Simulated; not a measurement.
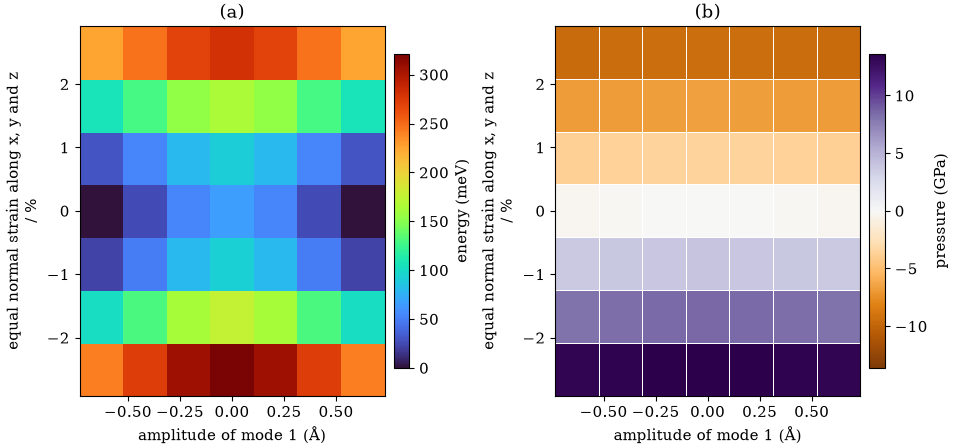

SnO₂ (P6_3/mmc, No. 194; 6 atoms in the cell). The energy is mapped over a normal mode and a strain (zone-centre modes of the 6-atom cell of this scan) (x along [1 0 0], y along [1 2 0], z along [0 0 1] of the conventional cell). Coordinates scanned: (1) amplitude of mode 1 (23i cm⁻¹), largest displacement in the unstrained cell; (2) equal normal strain along x, y and z. Nothing is relaxed (the pattern is fixed in fractional coordinates). Grid: 7 × 7 points; 28 points were computed and 21 follow by symmetry. Points are written as (first, second). Energies: meV per cell, counted from the lowest grid point. The calculation used DFT PBEsol+D3(BJ), scalar-relativistic, plane waves, PAW. Settings: cutoff 520 eV, k-mesh 12×12×4 in the order of the run's cell vectors, gaussian smearing 0.05 eV, no spin polarisation.

Panel (a) is the energy; panel (b) is the computed pressure, in GPa.

Drawn: one coloured cell a grid point.

### How does the pressure vary over the map, and what is it at the lowest grid point?

It runs from −9.6 GPa at (−0.63 Å, 2.50 %) to 13.6 GPa at (0.00 Å, −2.50 %). At the lowest grid point, (−0.63 Å, 0.00 %), it is −0.3 GPa. That point lies on the edge of the scan.

PAW datasets: the set soft_1.

The run behind this (6 atoms in its input) took 16 min of wall time on 2 threads of Arm Neoverse N1. Launch command: `dft run input.yaml --threads 2 --pin off --max-ram 4096MiB --backend cpu --events-out ev --progress --plain --runs-dir out`. The host was shared with other jobs. The program was a development build.
